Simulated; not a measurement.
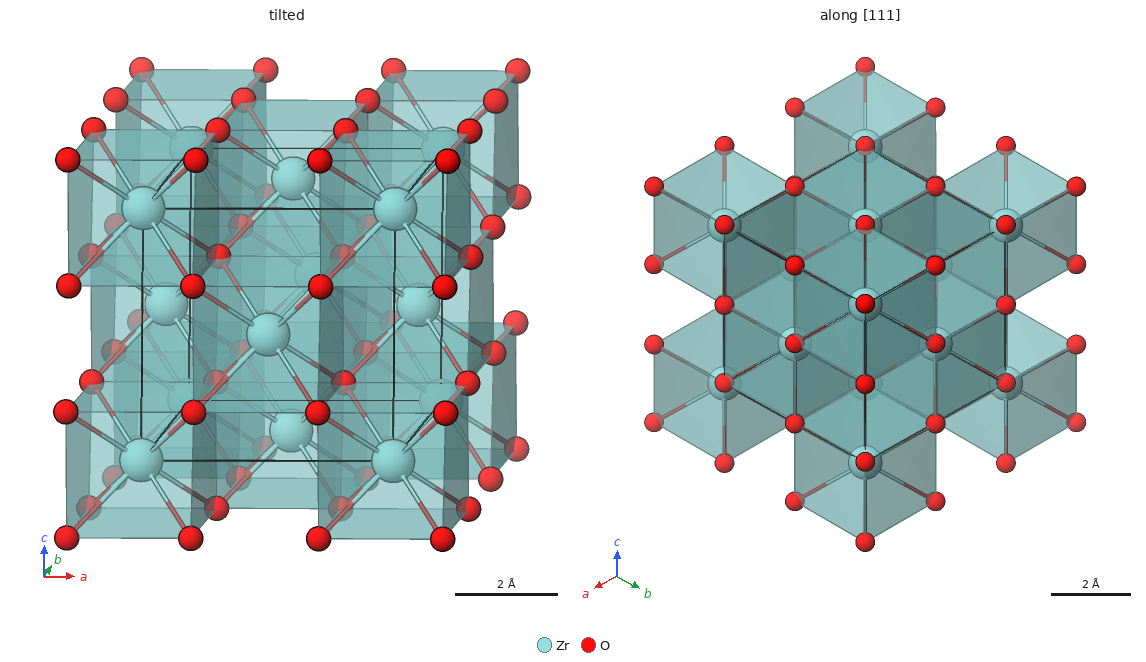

View slightly off an axis and along [111], drawn as a polyhedral model. Atoms at the boundary of the drawn cell (a repeat of the simulation cell) (the box) are drawn once for each face, edge or corner they touch. Some neighbours outside the box are added. Cell: a = 5.064 Å, b = 5.064 Å, c = 5.073 Å, α = 87.57°, β = 87.57°, γ = 90.00°.

In words:

The formula is ZrO₂. Strictly the space group is C2/m (No. 12, within 0.01 Å). It is a distorted form of a face-centred cubic structure, space group Fm-3m (No. 225) within 0.45 Å: fluorite (CaF₂ type). Atoms per cell: 12 (4 Zr, 8 O). The polyhedra are ZrO8 cubes; they share edges. Zr is linked to eight O in a cubic arrangement at about 2.2 Å. About every O there are four Zr in a tetrahedral arrangement at about 2.2 Å. Some metal-metal contacts may not be counted. The bonds build a three-dimensional framework.

The model was built from a structure listed in the Materials Project. Later steps of the study changed the cell or its atoms. It went into a calculation with the program.

Cost: the run behind this (6 atoms in its input, 2 SCF iterations) took 23 s on one thread of Arm Neoverse V1, with a peak memory of 0.39 GiB. Launch command: `dft run input.yaml --threads 1 --pin off --max-ram 2560MiB --backend cpu --events-out ev --progress --plain --runs-dir out`. The host was shared, and the program was a development build.
